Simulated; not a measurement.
KI and related structures: several calculations on one system

Part 1: Relaxation

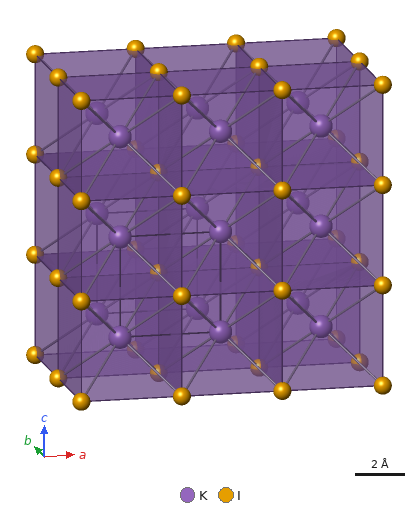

Solid KI (set up in Pm-3m), before the relaxation. Style: polyhedral. Shown: the cell of the calculation, repeated 2 × 1 × 2 with one cell outlined, slightly off an axis.

The calculation used an electronic-structure code, DFT PBE, scalar-relativistic, plane waves, PAW.

Input file:
```yaml
crystal:
  lattice:
    - [4.29119666, 0.0, 0.0]
    - [0.0, 4.29119666, 0.0]
    - [0.0, 0.0, 4.29119666]
  atoms:
    - { symbol: K, position: [0.0, 0.0, 0.0] }
    - { symbol: I, position: [0.5, 0.5, 0.5] }
basis:
  ecutwfc: 420
kpoints:
  mp_grid: { grid: [6, 6, 6] }
hamiltonian:
  xc: pbe
scf:
  occupations: { method: gaussian, width: 0.02 }
output:
  forces: true
  stress: true
  eigenvalues: true
  write_density: true
  write_potential: true
  elf: true
  volumetric_format: npy
relax:
  adjacent_minimum: "off"
  f_tol: 0.005
  max_steps: 80
  cell: { stress_tol: 0.05 }
```

Run as
```bash
dft run input.yaml --threads 4 --pin off --max-ram 9216MiB --backend cpu --events-out ev --progress --plain --runs-dir out
```

> What does the optimiser find from here?

Over 2 accepted moves (3 points after the start) the energy falls by 2.0 meV per atom. All forces vanish by symmetry, so only the cell relaxes. The pressure goes from 0.48 to 0.02 GPa. The SCF was repeated once at an unchanged geometry on a basis and grid sized afresh for the cell, which shifted the energy by 0.1 meV per atom at most. The atoms keep their places relative to the cell (all moves are under 0.005 Å). The volume changes by +3.4 %, with a = b = c 4.291 → 4.340 Å (+1.1 %). Among the contacts that change: K1–I2 3.716 → 3.759 Å. The space group stays Pm-3m (No. 221). Cost: 3.2 s on 4 threads of Arm Neoverse V1 (shared host), peak memory 0.36 GiB.

The end point in the same view:

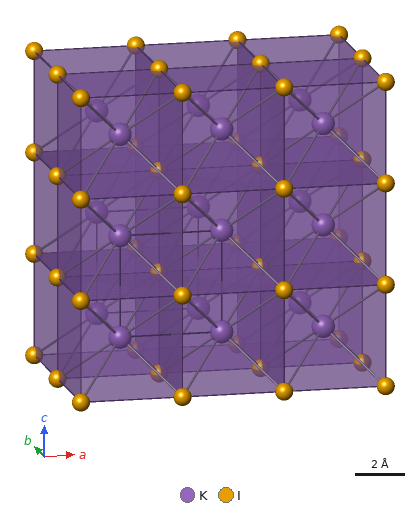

Part 2: Relaxation

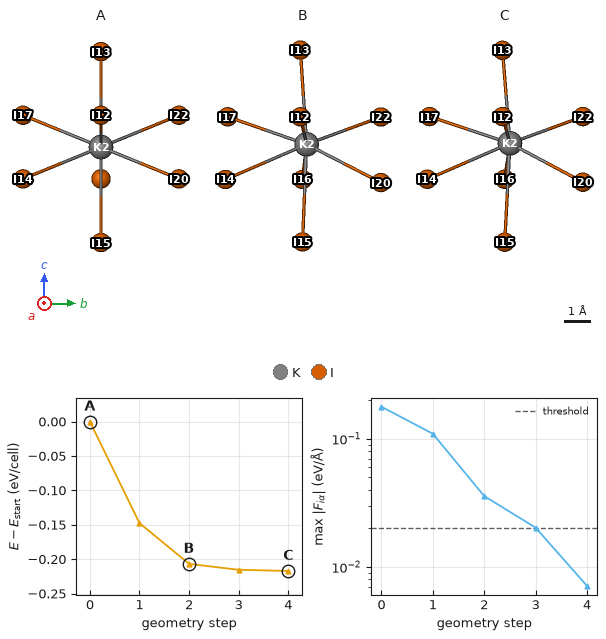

Frames of a relaxation of a defect cell of composition K$_{11}$I$_{12}$ (cell charge −1), marked on the history of the run. A ball-and-stick model of the atoms within 4.2 Å of the atom that moves most (axes of the conventional cell (2 times the calculation's cell)), seen along the a axis. Lengths and directions refer to the drawn axes.

Case: K vacancy, atoms relaxed.

All numbers below come from DFT PBE, scalar-relativistic, plane waves, PAW.

The input:
```yaml
crystal:
  lattice:
    - [4.3399769145, 8.679953829, 4.3399769145]
    - [8.679953829, 4.3399769145, -4.3399769145]
    - [-4.3399769145, 8.679953829, -4.3399769145]
  atoms:
    - { symbol: K, position: [0.9166666667, 0.6666666667, 0.25] }
    - { symbol: K, position: [0.75, 0.0, 0.75] }
    - { symbol: K, position: [0.1666666667, 0.6666666667, 0.5] }
    - { symbol: K, position: [0.4166666667, 0.6666666667, 0.75] }
    - { symbol: K, position: [1.0, 0.0, 0.0] }
    - { symbol: K, position: [0.8333333333, 0.3333333333, 0.5] }
    - { symbol: K, position: [0.25, 0.0, 0.25] }
    - { symbol: K, position: [0.0833333333, 0.3333333333, 0.75] }
    - { symbol: K, position: [0.5, 0.0, 0.5] }
    - { symbol: K, position: [0.3333333333, 0.3333333333, 0.0] }
    - { symbol: K, position: [0.5833333333, 0.3333333333, 0.25] }
    - { symbol: I, position: [0.375, 0.0, 0.875] }
    - { symbol: I, position: [0.625, 0.0, 0.125] }
    - { symbol: I, position: [0.4583333333, 0.3333333333, 0.625] }
    - { symbol: I, position: [0.875, 0.0, 0.375] }
    - { symbol: I, position: [0.125, 0.0, 0.625] }
    - { symbol: I, position: [0.7083333333, 0.3333333333, 0.875] }
    - { symbol: I, position: [0.5416666667, 0.6666666667, 0.375] }
    - { symbol: I, position: [0.9583333333, 0.3333333333, 0.125] }
    - { symbol: I, position: [0.7916666667, 0.6666666667, 0.625] }
    - { symbol: I, position: [0.2083333333, 0.3333333333, 0.375] }
    - { symbol: I, position: [0.0416666667, 0.6666666667, 0.875] }
    - { symbol: I, position: [0.2916666667, 0.6666666667, 0.125] }
total_charge: -1
basis:
  ecutwfc: 420
kpoints:
  mp_grid: { grid: [2, 2, 2] }
hamiltonian:
  xc: pbe
scf:
  occupations: { method: gaussian, width: 0.05 }
output:
  forces: true
  stress: true
  eigenvalues: true
  write_density: true
  write_potential: true
  elf: true
  volumetric_format: npy
relax:
  adjacent_minimum: "off"
  f_tol: 0.02
  max_steps: 50
```

Command:
```bash
dft run input.yaml --threads 4 --pin off --max-ram 9216MiB --backend cpu --events-out ev --progress --plain --runs-dir out
```

Q: Describe the path.

A: Over 4 geometry steps the energy falls by 0.217 eV per cell of the calculation. Largest force component: 0.18 eV/Å at the start, 0.0071 eV/Å at the end. The largest moves, 0.27 Å, are those of K2, K7, K8 and K11. K2 goes along [3 2 3]. Largest moves by element: K 0.27 Å, I 0.13 Å. The cell doesn't change. Some distances before and after: K2–I14 3.759 → 3.920 Å, K2–I15 3.759 → 3.901 Å, K2–I20 3.759 → 3.649 Å, K2–I12 3.759 → 3.658 Å. Energy changes below include the shifts from bases selected anew. From step 0 to 2: K atoms move most (0.20 Å), energy −0.207 eV per cell of the calculation. From step 2 to 4: K atoms move most (0.07 Å), energy −10.3 meV per cell of the calculation.

```json
{"step": "0", "E − E(0), meV/atom": "0.00", "largest force component, eV/Å": "0.1781"}
{"step": "1", "E − E(0), meV/atom": "-6.41", "largest force component, eV/Å": "0.1096"}
{"step": "2", "E − E(0), meV/atom": "-8.99", "largest force component, eV/Å": "0.0358"}
{"step": "3", "E − E(0), meV/atom": "-9.36", "largest force component, eV/Å": "0.0203"}
{"step": "4", "E − E(0), meV/atom": "-9.44", "largest force component, eV/Å": "0.0071"}
```

Limits of the set-up: the cell is charged, on a uniform background, and energies carry no finite-size correction.

Part 3: Path

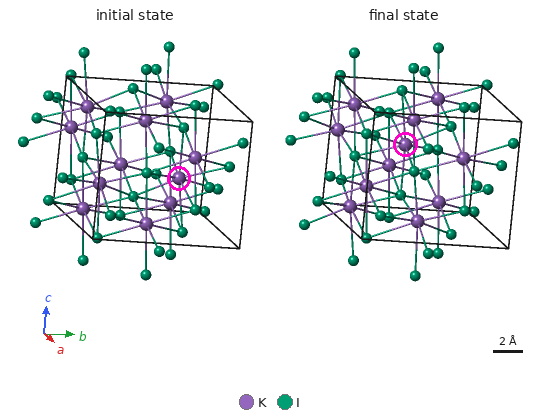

The two relaxed end points of a path for a defect cell of composition K11I12 (cell charge −1) with a K vacancy (23 atoms in the cell). A ball-and-stick model of the reduced simulation cell (origin moved), seen slightly off an axis. The moving atom is ringed, with any periodic copies. Lengths and directions refer to the drawn axes. Bonds to atoms that aren't drawn are left out.

All numbers below come from DFT PBE, scalar-relativistic, plane waves, PAW.

Set-up: plane-wave cutoff 420 eV; k-point mesh 2 × 2 × 2; Gaussian smearing 0.05 eV; 5 movable images; climbing image; force threshold 0.05 eV/Å; iteration limit 60.

Start:
```
K I
1.0
     4.33998    8.67995    4.33998
     8.67995    4.33998   -4.33998
    -4.33998    8.67995   -4.33998
K I
11 12
Direct
  0.90081 0.66667 0.23871
  0.74506 0.97881 0.76486
  0.16667 0.66667 0.50000
  0.43252 0.66667 0.76129
  0.00016 0.99968 0.00000
  0.83848 0.32305 0.50000
  0.27613 0.97881 0.23514
  0.05720 0.35452 0.76486
  0.49486 0.01029 0.50000
  0.33317 0.33366 0.00000
  0.58827 0.35452 0.23514
  0.36580 0.01056 0.86990
  0.62364 0.01056 0.13010
  0.45881 0.33224 0.62361
  0.87452 0.00109 0.37639
  0.12439 0.00109 0.62361
  0.70970 0.32277 0.86990
  0.53597 0.66667 0.38807
  0.96753 0.32277 0.13010
  0.79736 0.66667 0.61193
  0.20895 0.33224 0.37639
  0.05446 0.66667 0.86980
  0.27887 0.66667 0.13020
```

End:
```
K I
1.0
     4.33998    8.67995    4.33998
     8.67995    4.33998   -4.33998
    -4.33998    8.67995   -4.33998
K I
11 12
Direct
  0.92181 0.65638 0.25000
  0.67161 0.68786 0.98514
  0.14054 0.68786 0.51486
  0.41650 0.66699 0.75000
  0.98414 0.00000 0.98871
  0.82839 0.31214 0.51486
  0.25000 0.00000 0.25000
  0.08350 0.33301 0.75000
  0.51586 0.00000 0.51129
  0.35946 0.31214 0.98514
  0.57819 0.34362 0.25000
  0.36221 0.00000 0.88020
  0.61931 0.00000 0.13807
  0.44914 0.34389 0.61990
  0.88069 0.00000 0.36193
  0.13779 0.00000 0.61980
  0.70697 0.34389 0.88010
  0.54215 0.66557 0.37361
  0.95785 0.33443 0.12639
  0.79303 0.65611 0.61990
  0.20772 0.33443 0.37361
  0.05086 0.65611 0.88010
  0.29228 0.66557 0.12639
```

What barrier does the band find between them, and by what path?

The barrier is about 0.246 eV in both directions, with image 3 at the top; the ends have the same energy. It is a vacancy jump: a nearby atom moves into the empty site and leaves its own site empty. A K atom travels furthest, 3.80 Å from end to end, roughly along [−1 −3 2], on a straight line. At the highest image its nearest neighbour (I) is 3.31 Å away, against 3.65 Å at the start, and the surrounding atoms stand up to 0.15 Å off the mean of their end positions. The band converged in 4 iterations, with a climbing image at the top.

Energies of the converged images:

```json
{"image": "0", "path (Å)": "0.00", "E (eV)": "0.000"}
{"image": "1", "path (Å)": "0.65", "E (eV)": "0.067"}
{"image": "2", "path (Å)": "1.30", "E (eV)": "0.191"}
{"image": "3", "path (Å)": "1.95", "E (eV)": "0.246"}
{"image": "4", "path (Å)": "2.61", "E (eV)": "0.191"}
{"image": "5", "path (Å)": "3.26", "E (eV)": "0.067"}
{"image": "6", "path (Å)": "3.90", "E (eV)": "0.000"}
```

The geometry at the top of the path:

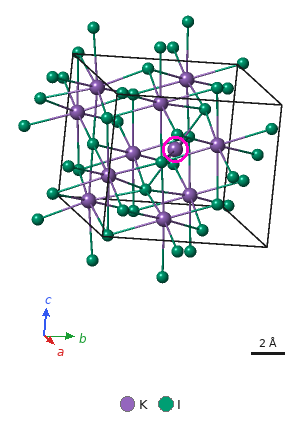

Limits of the set-up: the cell is charged, on a uniform background, and energies carry no finite-size correction.

Cost: 8.7 min on 4 threads of Arm Neoverse V1 (shared host), peak memory 6.5 GiB.
